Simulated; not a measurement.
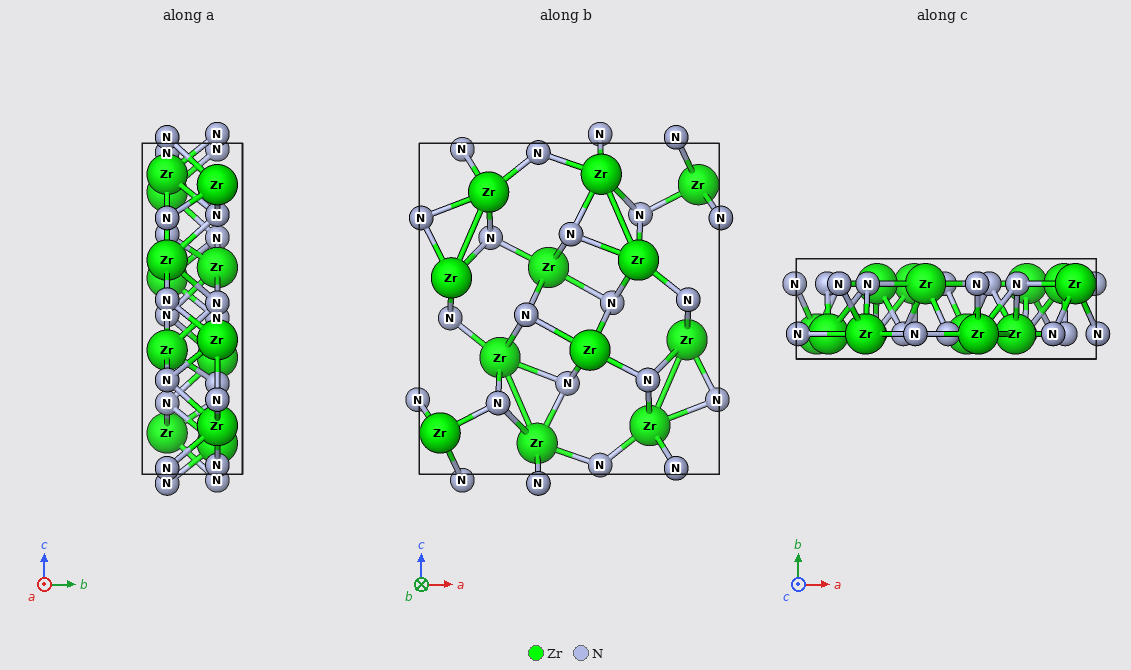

A ball-and-stick picture of a crystal structure, seen along the a axis, along the b axis and along the c axis. Thin lines show the conventional unit cell, with boundary atoms drawn in all their periodic places.

Treated as bonds: N–Zr up to 2.67 Å, Zr–Zr up to 3.22 Å (cut-off distances).

> Find the formula by counting the atoms in the cell.

Zr₃N₄. The cell holds 12 Zr, 16 N, counting shared atoms by their share.

> Which Bravais lattice does it have?

Primitive orthorhombic.

The starting point was a structure listed in the Materials Project. This is the structure after a relaxation with DFT r2SCAN, scalar-relativistic, plane waves, PAW.

The r2SCAN cell relaxation behind this (28 atoms in its input) took 22 min of wall time on one thread of Arm Neoverse V2, with a peak memory of 2.3 GiB. The host was shared, so the time is rough. The program was a development build.
